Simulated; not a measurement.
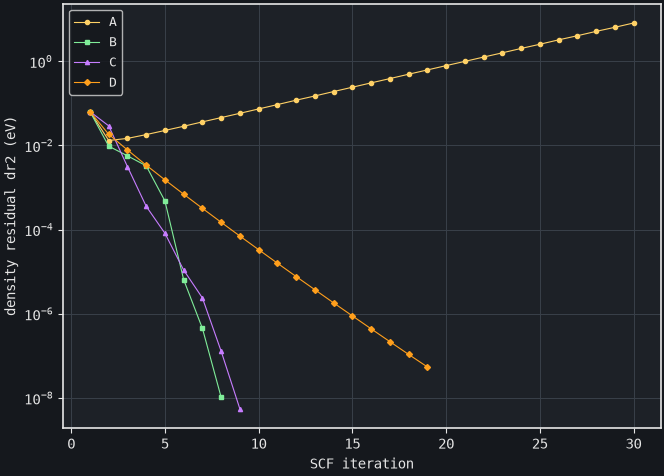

The same cell was run with different SCF settings; each curve is one run.
KBrF4 (I4/mcm, 12 atoms in the cell); DFT, PBE, PAW, plane waves, scalar-relativistic; cutoff 420 eV, 4×4×4 k-mesh, Fermi–Dirac smearing of 0.03 eV.
All start from atomic densities corrected by a trained network.

A: linear mixing, beta 1.0, Kerker
B: default SCF settings
C: Broyden, beta 0.3, preconditioner local_kerker
D: linear mixing, beta 0.3, no preconditioner

Q: Which runs converged, and in how many iterations?

A: Run B converged in 8 iterations. Run C converged in 9 iterations. Run D converged in 19 iterations. Run A stopped unconverged after 30 (divergence).

The converged runs agree in energy within 1 meV per atom.

Timing: 4 timed runs behind this (inputs of 12 atoms; 1 unconverged or failed) lasted 8.3 to 31 s of wall time each, on 2 threads (processor not recorded). The program was a development build.
